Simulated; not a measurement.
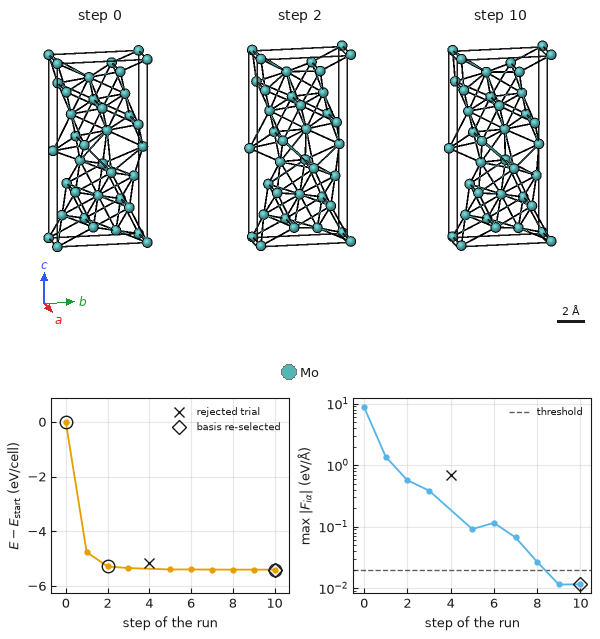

Frames of a relaxation of an interface cell of composition Mo, marked on the history of the run. The picture is a ball-and-stick view of the cell of the calculation, seen slightly off an axis.

Case: symmetric tilt boundary Sigma 5 (2 1 0), mirror on a plane, shift [0.5, 0].

All numbers below come from DFT PBE, scalar-relativistic, plane waves, PAW.

Input file:
```yaml
crystal:
  lattice:
    - [3.1604413621, 0.0, 0.0]
    - [0.0, 7.0669617246, 0.0]
    - [0.0, 0.0, 14.4339234492]
  atoms:
    - { symbol: Mo, position: [0.0, 0.0, 0.0] }
    - { symbol: Mo, position: [0.0, 0.4, 0.097921563] }
    - { symbol: Mo, position: [0.0, 0.8, 0.1958431261] }
    - { symbol: Mo, position: [0.0, 0.2, 0.2937646891] }
    - { symbol: Mo, position: [0.0, 0.6, 0.3916862522] }
    - { symbol: Mo, position: [0.5, 0.7, 0.0489607815] }
    - { symbol: Mo, position: [0.5, 0.1, 0.1468823446] }
    - { symbol: Mo, position: [0.5, 0.5, 0.2448039076] }
    - { symbol: Mo, position: [0.5, 0.9, 0.3427254706] }
    - { symbol: Mo, position: [0.5, 0.3, 0.4406470337] }
    - { symbol: Mo, position: [0.5, 0.4, 0.8916862522] }
    - { symbol: Mo, position: [0.5, 0.8, 0.7937646891] }
    - { symbol: Mo, position: [0.5, 0.2, 0.6958431261] }
    - { symbol: Mo, position: [0.5, 0.6, 0.597921563] }
    - { symbol: Mo, position: [0.0, 0.7, 0.9406470337] }
    - { symbol: Mo, position: [0.0, 0.1, 0.8427254706] }
    - { symbol: Mo, position: [0.0, 0.5, 0.7448039076] }
    - { symbol: Mo, position: [0.0, 0.9, 0.6468823446] }
    - { symbol: Mo, position: [0.0, 0.3, 0.5489607815] }
    - { symbol: Mo, position: [0.5, 1.0, 0.5] }
basis:
  ecutwfc: 420
kpoints:
  mp_grid: { grid: [10, 6, 3] }
hamiltonian:
  xc: pbe
scf:
  occupations: { method: gaussian, width: 0.1 }
output:
  forces: true
  stress: true
  eigenvalues: true
  populations: true
  write_density: true
  write_potential: true
  elf: true
  volumetric_format: npy
relax:
  adjacent_minimum: "off"
  f_tol: 0.02
  max_steps: 60
  cell: { fix: [a, b, alpha, beta, gamma], stress_tol: 0.1 }
```

Launched with:
```bash
dft run input.yaml --threads 4 --pin off --max-ram 11264MiB --backend cpu --events-out ev --progress --plain --runs-dir out
```

> What happens along the run?

The largest moves relative to the cell, 0.33 Å, are those of Mo1 and Mo20. Mo1 goes roughly along +b. The volume changes by +1.8 %, with a unchanged at 3.160 Å, b unchanged at 7.067 Å, c 14.434 → 14.691 Å (+1.8 %). Among the contacts that change: Mo10–Mo20 2.287 → 2.788 Å, Mo1–Mo11 3.596 → 3.159 Å, Mo10–Mo19 2.223 → 2.597 Å, Mo5–Mo19 3.106 → 3.416 Å. After 8 accepted moves (10 points after the start) the energy has fallen by 5.403 eV per cell of the calculation. Largest force component: 8.8 eV/Å at the start, 0.011 eV/Å at the end. Pressure: 10.71 GPa at the start and −2.09 GPa at the end. The line search rejected the trial step at point 4 of the run, counted from 0. The SCF was repeated once at an unchanged geometry on a basis and grid sized afresh for the cell, which shifted the energy by 1.6 meV per cell of the calculation at most. The run took 22 min on 4 threads of Arm Neoverse V1 (shared host), peak memory 2.5 GiB. Energy changes below include the shifts from bases selected anew. From step 0 to 2: Mo atoms move most (0.29 Å), volume +2.0 %, energy −5.286 eV per cell of the calculation. From step 2 to 10: Mo atoms move most (0.14 Å), volume −0.2 %, energy −0.117 eV per cell of the calculation.

| step | E − E(0), meV/atom | largest force component, eV/Å | pressure, GPa | volume, Å³/atom | note |
| --- | --- | --- | --- | --- | --- |
| 0 | 0.00 | 8.7857 | 10.71 | 16.119 |  |
| 1 | -238.02 | 1.3694 | 0.39 | 16.342 |  |
| 2 | -264.30 | 0.5685 | -2.47 | 16.442 |  |
| 3 | -267.22 | 0.3859 | -0.50 | 16.298 |  |
| 4 | -258.81 | 0.6943 | -3.24 | 16.476 | rejected |
| 5 | -269.72 | 0.0913 | -1.97 | 16.389 |  |
| 6 | -269.74 | 0.1153 | -2.11 | 16.417 |  |
| 7 | -269.97 | 0.0668 | -2.10 | 16.402 |  |
| 8 | -270.07 | 0.0267 | -2.10 | 16.407 |  |
| 9 | -270.09 | 0.0115 | -2.09 | 16.406 |  |
| 10 | -270.17 | 0.0115 | -2.09 | 16.406 | same geometry, new basis |
